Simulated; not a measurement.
## Single-point calculation, with input and output: TiSi (part 2 of 2)

TiSi (slab, 40 atoms in the cell); DFT PBE, scalar-relativistic, plane waves, PAW, no spin polarisation; cutoff 420 eV, 8×5×1 k-mesh, Gaussian smearing of 0.1 eV. The structure derives from an entry of the Crystallography Open Database. It belongs to a series of runs on one base structure; here: repeats removed: -1.

Output, continued
```
  k-point 0: bands = ["-50.8881", "-50.8881", "-50.8869", "-50.8869", "-50.4958", "-50.4941", "-50.4772", "-50.4755", "-50.4517", "-50.4502", "-50.4218", "-50.4205", "-50.3931", "-50.3918", "-50.3731", "-50.3718", "-50.3082", "-50.3081", "-50.3068", "-50.3068", "-27.2716", "-27.2716", "-27.2688", "-27.2688", "-27.1938", "-27.1938", "-27.1670", "-27.1670", "-27.1098", "-27.1098", "-27.1069", "-27.1068", "-26.9546", "-26.9375", "-26.9336", "-26.9332", "-26.9139", "-26.9062", "-26.8956", "-26.8759",
      "-26.8742", "-26.8722", "-26.8719", "-26.8719", "-26.8704", "-26.8441", "-26.8415", "-26.8397", "-26.8394", "-26.8191", "-26.8115", "-26.7986", "-26.7935", "-26.7930", "-26.7800", "-26.7765", "-26.7638", "-26.7638", "-26.7347", "-26.7347", "-26.7268", "-26.7218", "-26.6774", "-26.6744", "-26.6404", "-26.6360", "-26.5754", "-26.5729", "-26.5644", "-26.5609", "-26.5022", "-26.4993", "-26.4890", "-26.4867", "-26.4812", "-26.4791", "-26.4217", "-26.4199", "-26.3988", "-26.3972",
      "-5.4611", "-5.1268", "-4.5935", "-4.1567", "-3.9117", "-3.8928", "-3.5158", "-3.0411", "-2.9832", "-2.3112", "-2.0855", "-1.5193", "-1.0925", "-0.6212", "-0.2126", "-0.1999", "0.1591", "0.2971", "0.3627", "0.3990", "0.7119", "1.3838", "1.4111", "1.4289", "1.7137", "2.0881", "2.1695", "2.4366", "2.4982", "2.5221", "2.6330", "2.6362", "2.7195", "2.7694", "2.9440", "2.9796", "3.0196", "3.0253", "3.0627", "3.3609",
      "3.4503", "3.4869", "3.5070", "3.6731", "3.8422", "3.9086", "3.9300", "3.9558", "3.9953", "4.0993", "4.1352", "4.1377", "4.1992", "4.2605", "4.3571", "4.3589", "4.3920", "4.3954", "4.4031", "4.7264", "4.7684", "4.9234", "4.9406", "4.9577", "5.0117", "5.2154", "5.2816", "5.2988", "5.3590", "5.3781", "5.4276", "5.4514", "5.5665", "5.5990", "5.6431", "5.7369", "5.7450", "5.8005", "5.8493", "5.9882",
      "6.0825", "6.1918", "6.1970", "6.2215", "6.2606", "6.4553", "6.4677", "6.5924", "6.6576", "6.6935", "6.7145", "6.7146", "6.7631", "6.7797", "6.8832", "6.9720", "7.0395", "7.0432", "7.0604", "7.0877", "7.1096", "7.1709", "7.2138", "7.4172", "7.5048", "7.5742", "7.5992", "7.6125", "7.6614", "7.6756", "7.6803", "7.8594", "7.9343", "7.9816", "8.1220", "8.1335", "8.1457", "8.1758", "8.2502", "8.2609"]
  k-point 1: bands = ["-50.8880", "-50.8880", "-50.8870", "-50.8870", "-50.4956", "-50.4942", "-50.4770", "-50.4757", "-50.4516", "-50.4504", "-50.4217", "-50.4206", "-50.3930", "-50.3919", "-50.3730", "-50.3720", "-50.3080", "-50.3080", "-50.3069", "-50.3069", "-27.2714", "-27.2714", "-27.2691", "-27.2691", "-27.1913", "-27.1913", "-27.1696", "-27.1696", "-27.1095", "-27.1095", "-27.1072", "-27.1071", "-26.9508", "-26.9371", "-26.9336", "-26.9300", "-26.9178", "-26.9030", "-26.8992", "-26.8755",
      "-26.8752", "-26.8739", "-26.8723", "-26.8707", "-26.8693", "-26.8445", "-26.8437", "-26.8401", "-26.8367", "-26.8166", "-26.8142", "-26.7980", "-26.7955", "-26.7940", "-26.7797", "-26.7768", "-26.7610", "-26.7610", "-26.7375", "-26.7375", "-26.7263", "-26.7222", "-26.6771", "-26.6747", "-26.6400", "-26.6364", "-26.5751", "-26.5731", "-26.5640", "-26.5612", "-26.5019", "-26.4995", "-26.4888", "-26.4869", "-26.4810", "-26.4793", "-26.4215", "-26.4201", "-26.3987", "-26.3974",
      "-5.3686", "-5.0390", "-4.5132", "-4.3348", "-4.0732", "-3.8224", "-3.6533", "-3.0937", "-2.9822", "-2.3956", "-2.0383", "-1.5829", "-1.0536", "-0.6753", "-0.1683", "0.1184", "0.2878", "0.3676", "0.4592", "0.4895", "0.9688", "1.2367", "1.5025", "1.5976", "1.7843", "1.7907", "2.2345", "2.2504", "2.3465", "2.5804", "2.7122", "2.7342", "2.8255", "2.8690", "2.9454", "2.9849", "3.0321", "3.0474", "3.0595", "3.1934",
      "3.3451", "3.4013", "3.4291", "3.4724", "3.5261", "3.5479", "3.6586", "3.6819", "3.8674", "3.9116", "4.1605", "4.2299", "4.3398", "4.3662", "4.3917", "4.4193", "4.5252", "4.7307", "4.7541", "4.7957", "4.8723", "4.9328", "4.9559", "4.9777", "5.0400", "5.1405", "5.1618", "5.2923", "5.3024", "5.3201", "5.3652", "5.3677", "5.6218", "5.6411", "5.7193", "5.7287", "5.7442", "5.7835", "5.8099", "5.8911",
      "5.9662", "6.1342", "6.1489", "6.1534", "6.3678", "6.3739", "6.3975", "6.5199", "6.5628", "6.6549", "6.6567", "6.7233", "6.9100", "6.9177", "6.9815", "7.0164", "7.0299", "7.0465", "7.2002", "7.2108", "7.2136", "7.3111", "7.3875", "7.3923", "7.4222", "7.5241", "7.5693", "7.6316", "7.6835", "7.7011", "7.7385", "7.7427", "7.9053", "7.9121", "7.9200", "7.9981", "8.0204", "8.1184", "8.2433", "8.2765"]
  k-point 2: bands = ["-50.8877", "-50.8877", "-50.8873", "-50.8873", "-50.4952", "-50.4947", "-50.4766", "-50.4761", "-50.4512", "-50.4507", "-50.4214", "-50.4209", "-50.3926", "-50.3922", "-50.3727", "-50.3723", "-50.3077", "-50.3077", "-50.3073", "-50.3072", "-27.2707", "-27.2707", "-27.2698", "-27.2698", "-27.1846", "-27.1846", "-27.1763", "-27.1763", "-27.1088", "-27.1088", "-27.1079", "-27.1078", "-26.9406", "-26.9360", "-26.9347", "-26.9280", "-26.9205", "-26.9088", "-26.8944", "-26.8838",
      "-26.8745", "-26.8733", "-26.8729", "-26.8717", "-26.8616", "-26.8522", "-26.8426", "-26.8412", "-26.8298", "-26.8212", "-26.8101", "-26.8020", "-26.7968", "-26.7952", "-26.7788", "-26.7777", "-26.7538", "-26.7538", "-26.7448", "-26.7448", "-26.7250", "-26.7235", "-26.6764", "-26.6755", "-26.6389", "-26.6375", "-26.5745", "-26.5737", "-26.5631", "-26.5621", "-26.5012", "-26.5003", "-26.4882", "-26.4875", "-26.4804", "-26.4798", "-26.4211", "-26.4205", "-26.3983", "-26.3978",
      "-5.1054", "-4.7900", "-4.7220", "-4.4305", "-4.2870", "-3.9652", "-3.6258", "-3.3516", "-2.8195", "-2.5978", "-1.9094", "-1.7369", "-0.9471", "-0.8041", "-0.0447", "0.1275", "0.5721", "0.7584", "0.8792", "0.9205", "1.1882", "1.2132", "1.6405", "1.7135", "1.9489", "1.9857", "2.0249", "2.1521", "2.1754", "2.2805", "2.4187", "2.4990", "2.6622", "2.6838", "2.8486", "2.9066", "2.9378", "2.9819", "3.0461", "3.0503",
      "3.0898", "3.1802", "3.1991", "3.2282", "3.4309", "3.5264", "3.6573", "3.7966", "4.2081", "4.2234", "4.2436", "4.3069", "4.3804", "4.3895", "4.5455", "4.5535", "4.6056", "4.6483", "4.7406", "4.8348", "4.8389", "4.8637", "4.9411", "4.9790", "5.0521", "5.0643", "5.1181", "5.1206", "5.1525", "5.2015", "5.2244", "5.2683", "5.3838", "5.5446", "5.6992", "5.8686", "5.8821", "5.8923", "5.9020", "5.9875",
      "5.9888", "5.9970", "6.3040", "6.3047", "6.3627", "6.3728", "6.3750", "6.4416", "6.4461", "6.5241", "6.7397", "6.7655", "6.8141", "6.9960", "7.0652", "7.0666", "7.1253", "7.1276", "7.1770", "7.2475", "7.2892", "7.3186", "7.4346", "7.4637", "7.4649", "7.5351", "7.5630", "7.6221", "7.6835", "7.6936", "7.7381", "7.8246", "7.8265", "7.8979", "7.9119", "7.9129", "8.0466", "8.1445", "8.1645", "8.1902"]
  k-point 14: bands = ["-50.8855", "-50.8855", "-50.8852", "-50.8852", "-50.4332", "-50.4332", "-50.4327", "-50.4327", "-50.4308", "-50.4308", "-50.4304", "-50.4304", "-50.4302", "-50.4302", "-50.4297", "-50.4297", "-50.3198", "-50.3198", "-50.3193", "-50.3193", "-27.2910", "-27.2910", "-27.2900", "-27.2900", "-27.1806", "-27.1806", "-27.1727", "-27.1727", "-27.1205", "-27.1205", "-27.1192", "-27.1192", "-26.9833", "-26.9833", "-26.9813", "-26.9813", "-26.9090", "-26.9090", "-26.9072", "-26.9072",
      "-26.8755", "-26.8755", "-26.8719", "-26.8719", "-26.8664", "-26.8664", "-26.8656", "-26.8656", "-26.8623", "-26.8623", "-26.8568", "-26.8568", "-26.8055", "-26.8055", "-26.8041", "-26.8041", "-26.7674", "-26.7674", "-26.7577", "-26.7577", "-26.6889", "-26.6889", "-26.6878", "-26.6878", "-26.5779", "-26.5779", "-26.5771", "-26.5771", "-26.4855", "-26.4855", "-26.4849", "-26.4849", "-26.4272", "-26.4272", "-26.4266", "-26.4266", "-26.4049", "-26.4049", "-26.4043", "-26.4043",
      "-3.1856", "-3.1856", "-2.9285", "-2.9285", "-2.9022", "-2.9022", "-2.6808", "-2.6808", "-2.4640", "-2.4640", "-2.3084", "-2.3084", "-1.9411", "-1.9411", "-1.8962", "-1.8962", "-1.3233", "-1.3233", "-1.2827", "-1.2827", "0.6095", "0.6095", "0.9815", "0.9815", "1.4493", "1.4493", "1.7075", "1.7075", "2.4138", "2.4138", "2.4599", "2.4599", "2.5853", "2.5853", "2.6427", "2.6427", "3.0948", "3.0948", "3.0975", "3.0975",
      "3.1763", "3.1763", "3.3156", "3.3156", "3.3208", "3.3208", "3.3615", "3.3615", "3.5624", "3.5624", "3.6802", "3.6802", "3.8997", "3.8997", "4.0779", "4.0779", "4.7415", "4.7415", "4.8464", "4.8464", "5.1487", "5.1487", "5.3195", "5.3195", "5.3725", "5.3725", "5.4033", "5.4033", "5.5228", "5.5228", "5.5869", "5.5869", "5.8373", "5.8373", "5.8671", "5.8671", "6.1222", "6.1222", "6.3030", "6.3030",
      "6.4219", "6.4219", "6.5077", "6.5077", "6.7396", "6.7396", "6.7895", "6.7895", "6.9685", "6.9685", "7.0650", "7.0650", "7.1841", "7.1841", "7.2437", "7.2437", "7.2631", "7.2631", "7.4154", "7.4154", "7.4892", "7.4892", "7.5413", "7.5413", "7.5522", "7.5522", "7.7277", "7.7277", "7.7643", "7.7643", "7.8137", "7.8137", "7.8674", "7.8674", "7.9080", "7.9080", "7.9960", "7.9960", "8.0172", "8.0172"]
```

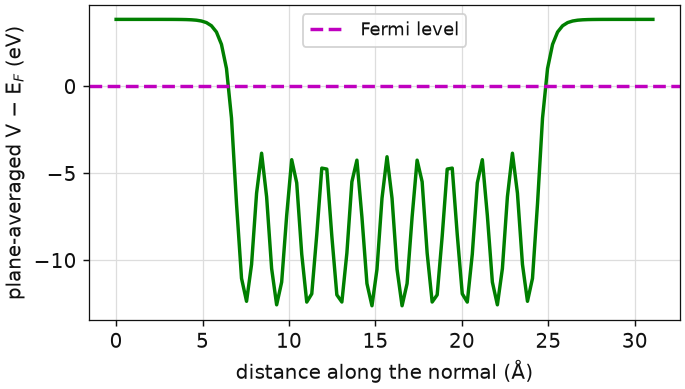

Figure 1. Plane average of the electrostatic potential energy of an electron across the cell, from the Fermi level. The vacuum level lies 3.86 eV above the Fermi level.

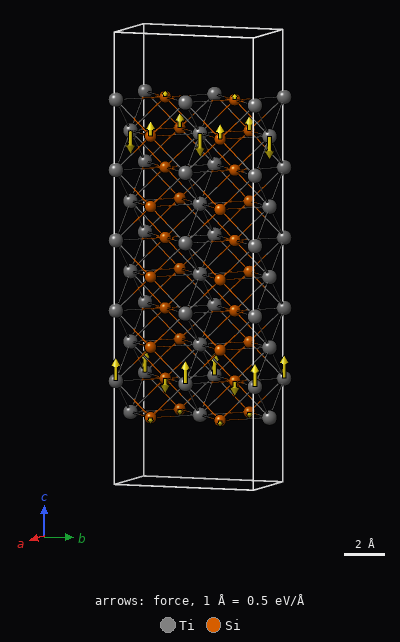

Figure 2. Forces on the atoms as yellow arrows (ball-and-stick view of the cell of the calculation, with the vacuum cut short, seen slightly off an axis); the smallest are left out. The largest act on Ti5, Ti6, Ti33, Ti34 (0.63 eV/Å); Si7, Si8, Si35, Si36 (0.42 eV/Å). Atoms are counted from 1 in the order of the input and aren't labelled in the picture. The geometry is not a stationary point of this energy.

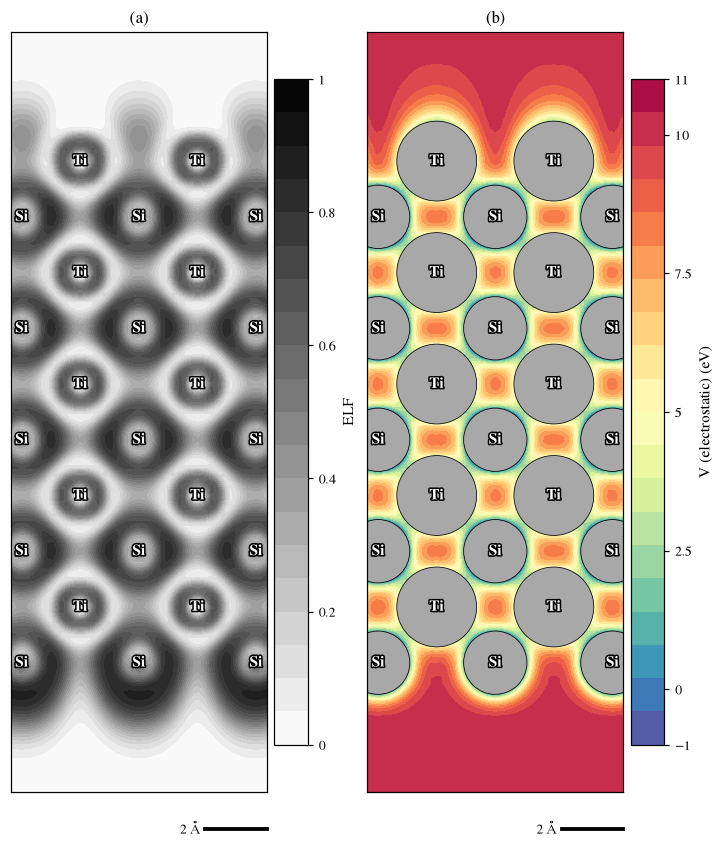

Figure 3. (a) ELF; (b) electrostatic potential energy of an electron on the (100) plane of the calculation cell, a cut from vacuum to vacuum. Grey discs, where drawn, cover atomic cores. The section cuts through Si and Ti sites. Ti–Si (2.63 Å): the ELF is about 0.40 at the midpoint. The strong features right at Ti lie inside the PAW spheres (semicore, d or f shells) and say nothing about bonding. The fields are those of the smooth PAW valence density.

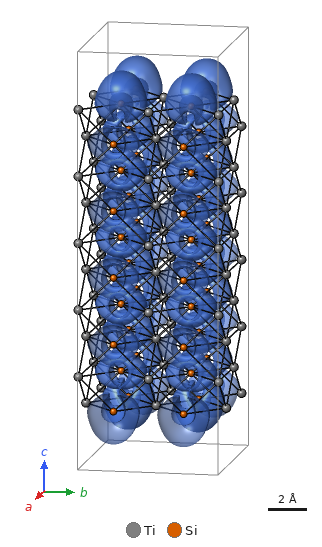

Figure 4. Isosurface of the electron localisation function at 0.65 (blue), seen slightly off an axis. Core shells and regions of very low density are left out. Sticks mark near contacts. Values along some short contacts: Ti–Si (2.63 Å): the ELF is about 0.40 at the midpoint. Ti–Ti (2.78 Å): the ELF is about 0.35 at the midpoint (no localised pair between them).

Timing: the PBE single point behind this (40 atoms in its input) took 43 s of wall time on 4 threads of AMD EPYC 9R45 (Zen 5), with a peak memory of 4.9 GiB. Command: `dft run input.yaml --threads 4 --pin off --max-ram 10240MiB --backend cpu --events-out ev --progress --plain --runs-dir out`. The host was shared, and the program was a development build.
